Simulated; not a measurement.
## Al3Cu: single-point calculation

Al3Cu (R-3m, 4 atoms in the cell), computed with DFT r2SCAN, scalar-relativistic, plane waves, PAW, no spin polarisation.

The structure derives from a Materials Project entry. It belongs to a series of runs on one base structure; here: ratio of the length along [111] to the lengths across it x 0.71, volume and fractional coordinates fixed. Figures and captions count atoms from 1; the log counts them from 0 in places.

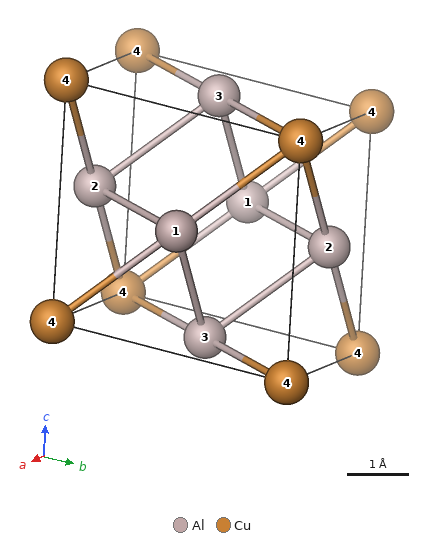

*The input geometry (ball-and-stick view of the cell of the calculation, seen slightly off an axis; atoms are numbered from 1 in the order of the input). An atom can appear more than once, as a periodic image.*

Near neighbours in the periodic cell (some may lie outside the picture): Al has 4 Al at 2.52 Å and 2 Cu at 2.52 Å; Cu has 6 Al at 2.52 Å.

Key numbers:

```csv
quantity,value
outcome,converged
space group (tolerance 0.01 Å),R-3m (166)
electrons treated,28
free energy,−8251.4516 eV
Fermi energy,9.962 eV
gap on the k-point mesh,none (metallic)
pressure,10.75 GPa
largest force (length of the vector),under 0.001 eV/Å
hardware,"1 thread of Intel Xeon @ 2.50GHz (Skylake/Cascade Lake), 189 GiB of memory available, shared host"
wall time,86 s
peak memory,0.7 GiB
```

Notes:

The cell is under a pressure of 10.7 GPa at this level, so it is not at its volume of zero pressure.

The input:
```yaml
crystal:
  lattice:
    - [3.9380389284, -0.4214137599, -0.4214137599]
    - [-0.4214137599, 3.9380389284, -0.4214137599]
    - [-0.4214137599, -0.4214137599, 3.9380389284]
  atoms:
    - { symbol: Al, position: [0.0, 0.5, 0.5] }
    - { symbol: Al, position: [0.5, 0.0, 0.5] }
    - { symbol: Al, position: [0.5, 0.5, 0.0] }
    - { symbol: Cu, position: [0.0, 0.0, 0.0] }
basis:
  ecutwfc: 500
kpoints:
  mp_grid: { grid: [14, 14, 14] }
hamiltonian:
  xc: r2scan
scf:
  occupations: { method: gaussian, width: 0.15 }
output:
  forces: true
  stress: true
  eigenvalues: true
  write_density: true
  write_potential: true
  elf: true
  volumetric_format: npy
```

Run as:
```bash
dft run input.yaml --threads 1 --pin off --max-ram 2560MiB --backend cpu --events-out ev --progress --plain --runs-dir out
```

The program's output:
```
Engine: dft, x86_64-unknown-linux-gnu
Pseudopotentials: kind: paw
Pseudopotential: Al, paw, valence charge 3, recommended cutoff 500 eV (meta_gga), Al.paw
Pseudopotential: Cu, paw, valence charge 19, recommended cutoff 500 eV (meta_gga), Cu.paw
Functional definition: r2SCAN
  parameter k0 = 0.174
  parameter k1 = 0.065
  parameter a1 = 4.9479
  exchange = r2scan_x(k0 = k0, k1 = k1, a1 = a1)
  correlation = r2scan_c
Crystal: 4 atoms, lattice volume = 58.824 Å³
Basis set: ecut = 500 eV, 1507 PW (Γ), exchange–correlation on 120×120×120 points (64 copies of the dense FFT grid, shifted against one another)
Bands: 18, of which v1, the nominal top of the filled ones, is band 14 counted from 1 (13 counted from 0)
Symmetry: 12 space group operations
Space group: R-3m (ITA 166), of the structure as read, at distance tolerance 3.9e-5 Å
k-points: 288 of 2744
Non-local potential: Al, projectors of the file, l = 0: 2, l = 1: 2, l = 2: 1
Non-local potential: Cu, projectors of the file, l = 0: 3, l = 1: 2, l = 2: 3, l = 3: 1
PAW form: soft (Blöchl's): semilocal exchange-correlation on the pseudo side does not see the compensation charge
PAW frozen core: Al, regenerated for the run's functional (the file was generated under x = pbe(κ = 0.804, μ = 0.2195149727645171), c = pbe(β = 0.06672455060314922))
PAW frozen core: Cu, regenerated for the run's functional (the file was generated under x = pbe(κ = 0.804, μ = 0.2195149727645171), c = pbe(β = 0.06672455060314922))
PAW one-centre angular grid: Al, 302 points (default); XC on 160 Gauss nodes
PAW one-centre angular grid: Cu, 590 points (default); XC on 160 Gauss nodes
Initial density: superposition of atomic densities (neutral atoms: chi_scale 0, normalization atom), corrected by the library's trained network
Initial wavefunctions: pseudopotential atomic-orbital guess
Functional: x = r2scan, c = r2scan; τ floored in thin density (d = 2e-4 eV/Å³)
SCF iter   1: F=—  HF=-8251.456229 eV  |F-HF|=—  |Δ(HF+E_count)|=         —  Δρ=2.48e-2  dr2=2.65e-1  dr2_τ=1.83e-2  ethr=1.77e-3  ⟨swp⟩=5.7  Hψ=27237  notcnv=0
preconditioner: auto → Kerker (q_TF=auto, 2.411 Å⁻¹)  [metal: Δε(μ)=0.009 eV  Ē_g=7.408 eV  σ=0.150 eV  W_gap=0.03  n_scr=12 (ndim 8)  ℏωp=21.7 eV  f_vac=0.000  D(μ)=1.30/eV (n_scr^D=6)]
SCF iter   2: F=—  HF=-8251.492998 eV  |F-HF|=—  |Δ(HF+E_count)|=   3.68e-2  Δρ=2.03e-2  dr2=1.31e-1  dr2_τ=1.39e-3  ethr=9.47e-4  ⟨swp⟩=2.1  Hψ=11037  notcnv=0  defer=53
SCF iter   3: F=—  HF=-8251.455886 eV  |F-HF|=—  |Δ(HF+E_count)|=   3.71e-2  Δρ=5.40e-3  dr2=2.00e-2  dr2_τ=5.89e-5  ethr=4.66e-4  ⟨swp⟩=2.1  Hψ=8568  notcnv=0  defer=53
SCF iter   4: F=—  HF=-8251.451476 eV  |F-HF|=—  |Δ(HF+E_count)|=   4.41e-3  Δρ=1.68e-3  dr2=1.08e-3  dr2_τ=1.23e-5  ethr=7.15e-5  ⟨swp⟩=1.0  Hψ=7515  notcnv=0  defer=50
SCF iter   5: F=—  HF=-8251.451678 eV  |F-HF|=—  |Δ(HF+E_count)|=   2.02e-4  Δρ=5.89e-4  dr2=3.24e-4  dr2_τ=1.76e-6  ethr=3.86e-6  ⟨swp⟩=2.0  Hψ=7585  notcnv=0  defer=50
SCF iter   6: F=—  HF=-8251.451608 eV  |F-HF|=—  |Δ(HF+E_count)|=   6.99e-5  Δρ=2.84e-4  dr2=4.05e-5  dr2_τ=1.24e-7  ethr=1.16e-6  ⟨swp⟩=2.1  Hψ=7944  notcnv=0  defer=50
SCF iter   7: F=—  HF=-8251.451604 eV  |F-HF|=—  |Δ(HF+E_count)|=   3.52e-6  Δρ=7.51e-5  dr2=3.01e-6  dr2_τ=1.18e-8  ethr=1.45e-7  ⟨swp⟩=1.6  Hψ=6775  notcnv=0  defer=50
SCF iter   8: F=-8251.451604 eV  HF=-8251.451604 eV  |F-HF|=2.05e-9  |Δ(HF+E_count)|=   3.78e-7  Δρ=6.69e-6  dr2=3.00e-8  dr2_τ=2.05e-10  ethr=3.57e-10  ⟨swp⟩=6.8  Hψ=32637  notcnv=0
SCF 1 converged in 8 iterations: F = -8251.451604 eV  dr2 = 3.00e-8
  greatest PAW one-centre occupation: 1.000 electrons in one spin orbital (limit 2), on the Cu atom at site 3 (counted from 0), in its partial waves of l = 0
```

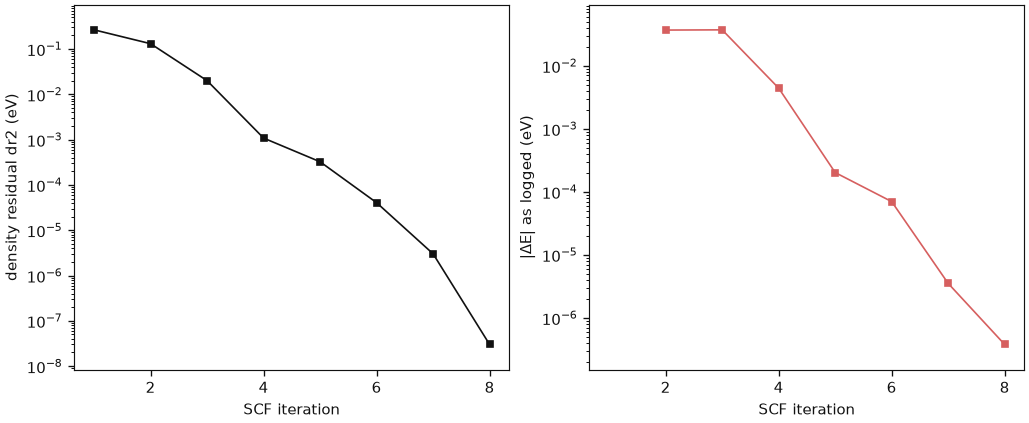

*Convergence of the self-consistent field: density residual dr2 and size of the energy change against the SCF iteration.*

The residual falls at every step.

```
SCF converged after 8 iterations
Free energy (F): -8251.451604 eV
Harris-Foulkes:  -8251.451604 eV  (|F-HF|=2.05e-9)
Internal energy: -8251.436493 eV  (E = F + TS)
E sigma→0 (E₀):  -8251.444048 eV
Entropy (-TS):   -0.015111 eV (-3.778 meV/atom)
Fermi energy:    9.961525 eV
--- Per-component energies (eV) ---
  E_band       = -478.219989
  E_kinetic    = 372.713532
  E_local      = -6012.854934  (includes V_loc(G=0)·N_el)
  E_nonlocal   = 423.771407
  E_hartree    = 2721.997168
  E_xc         = -195.499735
  E_vxc        = -220.931405  (∫ρ·V_xc dr)
  E_paw        = -3096.146425  (= ΣΔE_a)
  E_vpaw       = -498.170813  (= ΣTr[D̂ρ^β])
  E_aug_tail   = 0.000144  (compensation charges beyond the density's cutoff)
  E_vtau       = 13.255726  (kinetic-family band-sum trace: ∫τ·v_τ [+ j·A + Jᵃ·Aᵃ] dr)
  E_ewald      = -2464.936219
  E_core_change = -0.481432  (= ΣΔE_core)
  E_smearing   = -0.015111  (= −TS)
  E_closure    = 0.000000  (closes the sum)
  Σ components = -8251.451604   (vs F -8251.451604, Δ=0.00e0)
--- Forces (eV/Å), atoms counted from 1 ---
  atom   1  Al     0.00000000    -0.00000000     0.00000000
  atom   2  Al     0.00000000    -0.00000000     0.00000000
  atom   3  Al     0.00000000    -0.00000000     0.00000000
  atom   4  Cu    -0.00000000     0.00000000     0.00000000
  max |Σ_I F_I| component: 6.33e-31 eV/Å
--- Stress (GPa, compression-positive) ---
       10.747104       9.625458       9.625458
        9.625458      10.747104       9.625458
        9.625458       9.625458      10.747104
  P = ⅓ Tr σ = 10.7471 GPa (107.471 kbar)
--- Band table (eV; the first three rows and the last of 288) ---
  k-point 0: bands = ["-107.2483", "-63.1355", "-63.0240", "-63.0240", "-1.6946", "5.6624", "5.6624", "6.1476", "6.2519", "6.2519", "7.7979", "7.7979", "8.5610", "10.4475", "11.3503", "11.3503", "12.8016", "13.9305"]
  k-point 1: bands = ["-107.2483", "-63.1355", "-63.0240", "-63.0240", "-1.6384", "5.5791", "5.6678", "6.1347", "6.2233", "6.2498", "7.5294", "7.8442", "8.3860", "10.7344", "11.3981", "11.7772", "12.6290", "13.5065"]
  k-point 2: bands = ["-107.2483", "-63.1355", "-63.0240", "-63.0240", "-1.4704", "5.2409", "5.6828", "6.1187", "6.1520", "6.2350", "6.9087", "7.9688", "8.3915", "11.0589", "11.4917", "12.1997", "12.5998", "13.1198"]
  k-point 287: bands = ["-107.2483", "-63.1356", "-63.0241", "-63.0241", "3.8236", "3.8236", "4.6480", "5.1813", "5.1813", "5.3300", "6.4800", "6.4800", "6.9014", "7.6189", "7.6189", "9.2649", "12.3184", "19.2740"]
```

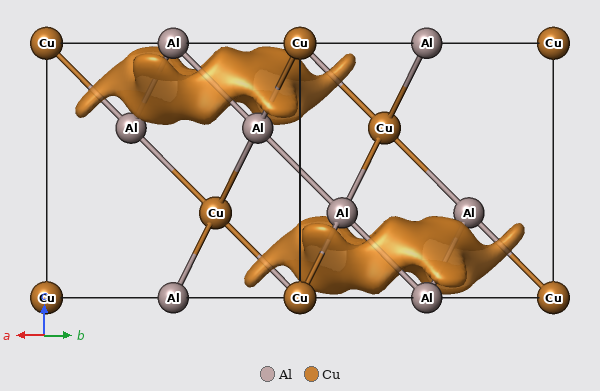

*Isosurface of the electron localisation function at 0.55 (orange), seen along [110]. Only the valence region is drawn (cores and ρ < 0.01 e/Å³ removed). Sticks mark near contacts. The outline is the cell set on symmetry axes.*

Along the contacts the grid gives the following. Al–Cu (2.52 Å): the ELF peaks at about 0.65 between the atoms. Al–Al (2.52 Å): the ELF peaks at about 0.80 between the atoms, which marks a shared electron pair. In a PAW calculation such maps are meaningful between the atoms, not at the nuclei.

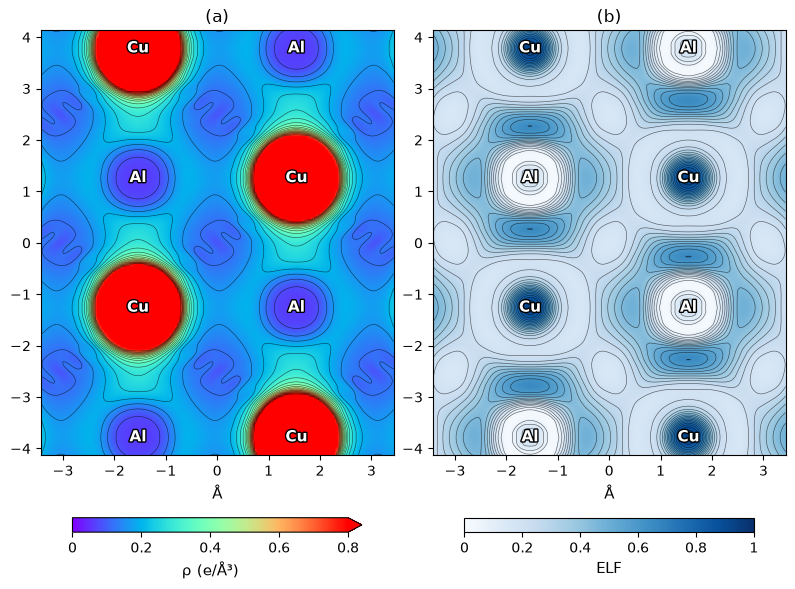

*(a) valence pseudo-density; (b) electron localisation function on the (011̄) plane of the conventional cell.*

Atoms in the plane: Al and Cu. Al–Cu (2.52 Å): ρ at the midpoint is about 0.29 e/Å³; the ELF peaks at about 0.65 between the atoms. Away from the nuclei the density in this plane falls to 0.09 e/Å³ at its lowest. The strong features right at Cu lie inside the PAW spheres (semicore, d or f shells) and say nothing about bonding.
